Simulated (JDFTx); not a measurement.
**Single-point calculation at one volume of an equation of state of AlP**

AlP (F-43m, 2 atoms in the cell), computed with Kohn-Sham DFT of a periodic cell, PBEsol, PseudoDojo-SR-PBEsol-0.4.1-standard, no spin polarisation (JDFTx 1.7.0 (patched build)).

The structure derives from an entry of the Crystallography Open Database. It belongs to a series of runs on one base structure; here: volume scaled by 0.94.

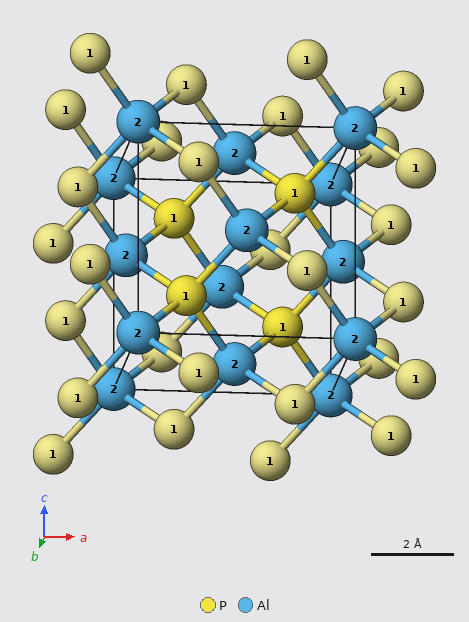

The input geometry (ball-and-stick view of the cell 4 times as large as that of the calculation, set on its symmetry axes, seen at an oblique angle; neighbours outside the cell are drawn fainter; atoms are numbered from 1 in the order of the input). An atom can appear more than once, as a periodic image. Near neighbours in the periodic cell (some may lie outside the picture): P has 4 Al at 2.31 Å; Al has 4 P at 2.31 Å.

## Key numbers

```csv
quantity,value
outcome,converged
space group (tolerance 0.01 Å),F-43m (216)
electrons treated,8
free energy,−238.1466 eV
gap on the k-point mesh,1.30 eV
pressure,7.21 GPa
largest force (length of the vector),under 0.001 eV/Å
hardware,"1 thread of Intel Xeon (Granite Rapids), 192 GiB of memory available, shared host"
wall time,10 s
peak memory,0.07 GiB
```

## Notes

The cell is under a pressure of 7.2 GPa at this level, so it is not at its equilibrium volume.

## Input file
```
lattice \
    0.0000000000     5.0453078558     5.0453078558 \
    5.0453078558     0.0000000000     5.0453078558 \
    5.0453078558     5.0453078558     0.0000000000
coords-type Lattice
ion P      0.7500000000     0.7500000000     0.7500000000 1
ion Al     0.0000000000     0.0000000000     0.0000000000 1

ion-species pseudo/P.upf
ion-species pseudo/Al.upf
elec-cutoff 22 176
elec-ex-corr gga-PBEsol
kpoint-folding 8 8 8
elec-smearing Fermi 0.0018374661
elec-n-bands 9
electronic-SCF nIterations 100 energyDiffThreshold 1e-09
electronic-minimize nIterations 30 energyDiffThreshold 1e-7
forces-output-coords Cartesian

dump-name run.$VAR
dump End Ecomponents EigStats BandEigs Kpoints Forces Stress
```

Run as:
```bash
jdftx -c 1 -i AlP.in -o AlP.out
```

## Output
```
*************** JDFTx 1.7.0 (patched build) ***************

Input parsed successfully to the following command list (including defaults):
[... the input with its defaults ...]

---------- Setting up symmetries ----------

Found 48 point-group symmetries of the bravais lattice
Found 24 space-group symmetries with basis
Applied RMS atom displacement 0 bohrs to make symmetries exact.

---------- Initializing the Grid ----------
R =
[            0      5.04531      5.04531  ]
[      5.04531            0      5.04531  ]
[      5.04531      5.04531            0  ]
unit cell volume = 256.858
G =
[  -0.622676   0.622676   0.622676  ]
[   0.622676  -0.622676   0.622676  ]
[   0.622676   0.622676  -0.622676  ]
Minimum fftbox size, Smin = [  44  44  44  ]
Chosen fftbox size, S = [  48  48  48  ]

---------- Initializing tighter grid for wavefunction operations ----------
R =
[            0      5.04531      5.04531  ]
[      5.04531            0      5.04531  ]
[      5.04531      5.04531            0  ]
unit cell volume = 256.858
G =
[  -0.622676   0.622676   0.622676  ]
[   0.622676  -0.622676   0.622676  ]
[   0.622676   0.622676  -0.622676  ]
Minimum fftbox size, Smin = [  32  32  32  ]
Chosen fftbox size, S = [  32  32  32  ]

---------- Exchange Correlation functional ----------
Initalized PBEsol GGA exchange.
Initalized PBEsol GGA correlation.

---------- Setting up pseudopotentials ----------
Width of ionic core gaussian charges (only for fluid interactions / plotting) set to 0

Reading pseudopotential file 'pseudo/P.upf':
  'P' pseudopotential, 'PBESOL' functional
  Generated using ONCVPSP code by D. R. Hamann
  5 valence electrons, 2 orbitals, 6 projectors, 1001 radial grid points, with lMax = 2
    3S    l: 0   occupation:  2.0   eigenvalue: -0.511448
    3P    l: 1   occupation:  3.0   eigenvalue: -0.201377
  Core radius for overlap checks: 1.66 bohrs.

Reading pseudopotential file 'pseudo/Al.upf':
  'Al' pseudopotential, 'PBESOL' functional
  Generated using ONCVPSP code by D. R. Hamann
  3 valence electrons, 2 orbitals, 6 projectors, 1001 radial grid points, with lMax = 2
    3S    l: 0   occupation:  2.0   eigenvalue: -0.283523
    3P    l: 1   occupation:  1.0   eigenvalue: -0.098840
  Core radius for overlap checks: 1.74 bohrs.

Initialized 2 species with 2 total atoms.

Folded 1 k-points by 8x8x8 to 512 k-points.

---------- Setting up k-points, bands, fillings ----------
Adding inversion symmetry to k-mesh for non-inversion-symmetric unit cell.
Reduced to 29 k-points under symmetry.
Computing the number of bands and number of electrons
Calculating initial fillings.
nElectrons:   8.000000   nBands: 9   nStates: 29

----- Setting up reduced wavefunction bases (one per k-point) -----
average nbasis = 1266.697 , ideal nbasis = 1265.963

---------- Setting up ewald sum ----------
Optimum gaussian width for ewald sums = 2.291492 bohr.
Real space sum over 1331 unit cells with max indices [  5  5  5  ]
Reciprocal space sum over 2197 terms with max indices [  6  6  6  ]

---------- Allocating electronic variables ----------
Initializing wave functions:  linear combination of atomic orbitals
Note: number of bands (9) exceeds available atomic orbitals (8)
P pseudo-atom occupations:   s ( 2 )  p ( 3 )
Al pseudo-atom occupations:   s ( 2 )  p ( 1 )
	FillingsUpdate:  mu: +0.287525177  nElectrons: 8.000000
LCAOMinimize: Iter:   0  F: -8.6815616119757379  |grad|_K:  4.340e-03  alpha:  1.000e+00
	FillingsUpdate:  mu: +0.277259939  nElectrons: 8.000000
LCAOMinimize: Iter:   1  F: -8.6936367230684191  |grad|_K:  8.831e-05  alpha:  5.220e-01  linmin: -5.681e-01  cgtest:  9.194e-01
LCAOMinimize: Encountered beta<0, resetting CG.
	FillingsUpdate:  mu: +0.277151161  nElectrons: 8.000000
LCAOMinimize: Iter:   2  F: -8.6936417145833929  |grad|_K:  1.161e-05  alpha:  5.450e-01  linmin:  3.899e-03  cgtest: -7.408e-03
	FillingsUpdate:  mu: +0.277154426  nElectrons: 8.000000
LCAOMinimize: Iter:   3  F: -8.6936418613278708  |grad|_K:  3.553e-07  alpha:  9.284e-01  linmin:  1.134e-02  cgtest:  1.842e-02
	FillingsUpdate:  mu: +0.277155668  nElectrons: 8.000000
LCAOMinimize: Iter:   4  F: -8.6936418614633126  |grad|_K:  7.527e-08  alpha:  9.134e-01  linmin: -2.800e-04  cgtest:  2.069e-03
LCAOMinimize: Converged (|Delta F|<1.000000e-06 for 2 iters).

-------- Electronic minimization -----------
Will mix electronic density at each iteration.
	FillingsUpdate:  mu: +0.277155668  nElectrons: 8.000000
	FillingsUpdate:  mu: +0.229609214  nElectrons: 8.000000
SCF: Cycle:  0   F: -8.749860689093408   dF: -5.622e-02   |Residual|: 5.738e-02   |deigs|: 1.623e-01
	FillingsUpdate:  mu: +0.228743628  nElectrons: 8.000000
SCF: Cycle:  1   F: -8.751392856199612   dF: -1.532e-03   |Residual|: 3.238e-02   |deigs|: 1.196e-02
	FillingsUpdate:  mu: +0.230767717  nElectrons: 8.000000
SCF: Cycle:  2   F: -8.751708371307767   dF: -3.155e-04   |Residual|: 4.329e-03   |deigs|: 3.164e-03
	FillingsUpdate:  mu: +0.230950990  nElectrons: 8.000000
SCF: Cycle:  3   F: -8.751723049617270   dF: -1.468e-05   |Residual|: 1.954e-03   |deigs|: 7.931e-04
	FillingsUpdate:  mu: +0.231341068  nElectrons: 8.000000
SCF: Cycle:  4   F: -8.751725298627036   dF: -2.249e-06   |Residual|: 6.352e-04   |deigs|: 4.189e-04
	FillingsUpdate:  mu: +0.231351244  nElectrons: 8.000000
SCF: Cycle:  5   F: -8.751725652700777   dF: -3.541e-07   |Residual|: 9.071e-05   |deigs|: 1.708e-04
	FillingsUpdate:  mu: +0.231352819  nElectrons: 8.000000
SCF: Cycle:  6   F: -8.751725765952434   dF: -1.133e-07   |Residual|: 2.863e-05   |deigs|: 1.407e-04
	FillingsUpdate:  mu: +0.231350126  nElectrons: 8.000000
SCF: Cycle:  7   F: -8.751725812162800   dF: -4.621e-08   |Residual|: 1.793e-05   |deigs|: 1.285e-04
	FillingsUpdate:  mu: +0.231353202  nElectrons: 8.000000
SCF: Cycle:  8   F: -8.751725826014201   dF: -1.385e-08   |Residual|: 3.571e-06   |deigs|: 1.057e-04
	FillingsUpdate:  mu: +0.231352995  nElectrons: 8.000000
SCF: Cycle:  9   F: -8.751725831909939   dF: -5.896e-09   |Residual|: 2.805e-06   |deigs|: 1.361e-04
	FillingsUpdate:  mu: +0.231353251  nElectrons: 8.000000
SCF: Cycle: 10   F: -8.751725833813415   dF: -1.903e-09   |Residual|: 5.461e-07   |deigs|: 1.381e-04
	FillingsUpdate:  mu: +0.231353328  nElectrons: 8.000000
SCF: Cycle: 11   F: -8.751725834718101   dF: -9.047e-10   |Residual|: 4.150e-07   |deigs|: 1.392e-04
	FillingsUpdate:  mu: +0.231353293  nElectrons: 8.000000
SCF: Cycle: 12   F: -8.751725834954692   dF: -2.366e-10   |Residual|: 4.254e-07   |deigs|: 1.289e-04
SCF: Converged (|Delta E|<1.000000e-09 for 2 iters).

Setting wave functions to eigenvectors of Hamiltonian

# Stress tensor in Cartesian coordinates [Eh/a0^3]:
[ -0.000244926            0            0  ]
[            0 -0.000244926            0  ]
[            0            0 -0.000244926  ]

# Ionic positions in lattice coordinates:
ion P   0.750000000000000   0.750000000000000   0.750000000000000 1
ion Al   0.000000000000000   0.000000000000000   0.000000000000000 1

# Forces in Cartesian coordinates:
force P  -0.000000000000000  -0.000000000000000   0.000000000000000 1
force Al   0.000000000000000   0.000000000000000  -0.000000000000000 1

# Energy components:
   Eewald =       -8.9163731314159858
       EH =        0.8637936640279266
     Eloc =       -3.0353730391148428
      Enl =        1.5060263835172341
      Exc =       -3.1632946827822952
 Exc_core =        0.5294193465946511
       KE =        3.4640756259569994
-------------------------------------
     Etot =       -8.7517258332163124
       TS =        0.0000000017383796
-------------------------------------
        F =       -8.7517258349546925

IonicMinimize: Iter:   0  F: -8.751725834954692  |grad|_K:       -nan
IonicMinimize: None of the convergence criteria satisfied after 0 iterations.

#--- Lowdin population analysis ---
# oxidation-state P -0.315
# oxidation-state Al +0.374

Dumping 'run.eigStats' ...
	eMin: -0.231257 at state 0 ( [ +0.000000 +0.000000 +0.000000 ] spin 0 )
	HOMO: +0.207190 at state 0 ( [ +0.000000 +0.000000 +0.000000 ] spin 0 )
	mu  : +0.231353
	LUMO: +0.254851 at state 20 ( [ +0.000000 +0.500000 +0.500000 ] spin 0 )
	eMax: +0.672769 at state 20 ( [ +0.000000 +0.500000 +0.500000 ] spin 0 )
	HOMO-LUMO gap: +0.047661
	Optical gap  : +0.131013 at state 20 ( [ +0.000000 +0.500000 +0.500000 ] spin 0 )
Done!
```

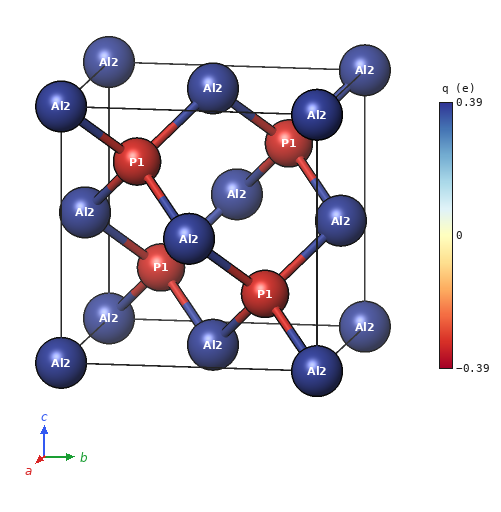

Löwdin charges, as the colour of each atom (ball-and-stick view of the cell 4 times as large as that of the calculation, set on its symmetry axes, seen slightly off an axis; atoms are numbered from 1 in the order of the input). By element: P −0.32 and Al +0.37 e.
